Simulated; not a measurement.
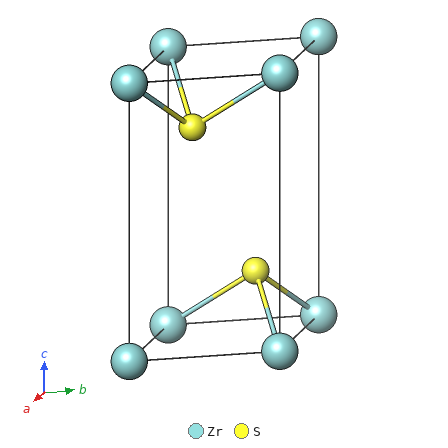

System: substitution (removed Zr, added Ti) in ZrS₂. The picture shows the cell.

The given structure:
```
CELL_PARAMETERS angstrom
3.68520 0.00000 0.00000
-1.84260 3.19150 0.00000
0.00000 0.00000 6.75790
ATOMIC_POSITIONS crystal
Zr 0.00000 0.00000 0.00000
S 0.66667 0.33333 0.78570
S 0.33333 0.66667 0.21430
```

How it was computed, with an electronic-structure code: charge states of a point defect in a periodic supercell, each relaxed, energies over the elements' standard states with the Fermi level at the host's valence band top, point-charge and potential alignment terms added, no band filling term, levels over that top; plane waves with PAW datasets; energies extrapolated to zero smearing. Level: PBE, allowed.

- host atoms in supercell: 48
- wave cutoff: 420 eV
- k mesh: 2×2×2
- occupations: Gaussian
- smearing width: 0.01 eV
- k shift: (0.5, 0.5, 0.5) (mesh steps)
- start displacement: 0 Å
- defect kind: substitution
- removed element: Zr
- added element: Ti
- defect place: (0, 0, 0) (fraction of the host cell vector)
- host gap: 1.135 eV
- static dielectric xx yy zz: (53.02, 53.02, 3.73)

Predict the formation energy of each charge state against the Fermi level.

Of the charges run, 0 is the lowest at every Fermi level in the gap, so no transition level between them lies inside it. Of the charges run, the lowest is 0 at the valence band top, 0 at mid-gap and 0 at the conduction band bottom, 1.14 eV higher. With the Fermi level at mid-gap the formation energy is 1.0 eV against the elements' standard states.

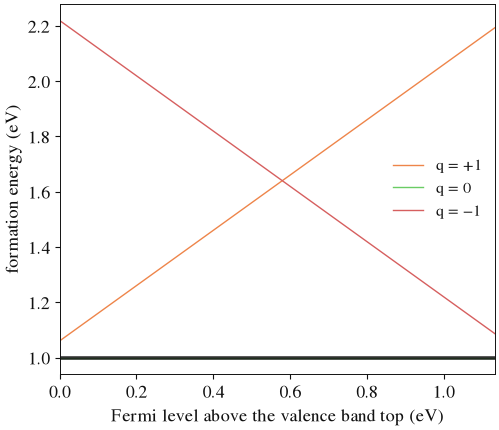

The thick line follows the lowest charge state; the axis spans the host's computed gap.

Keep in mind: a crossing between the sampled k points may be missed; bands overlap; charged cell in a neutralising background; coarse k mesh; fractional moment from partly filled bands; narrow smearing for a metal; small supercell; starting moments lost; symmetry that the supercell leaves at the site kept.

Wall-clock times with 48 atoms in the input: PBE single point, 13 s; PBE relaxation (3 runs), 2.9 to 6.8 min each. They ran on 4 threads of Intel Xeon Platinum 8488C (Sapphire Rapids). Launch command: `dft run input.yaml --threads 4 --pin off --max-ram 8192MiB --backend cpu --events-out ev --progress --plain --runs-dir out`. This isn't a like-for-like benchmark. The machines were shared, so the times are rough. The program was a development build.
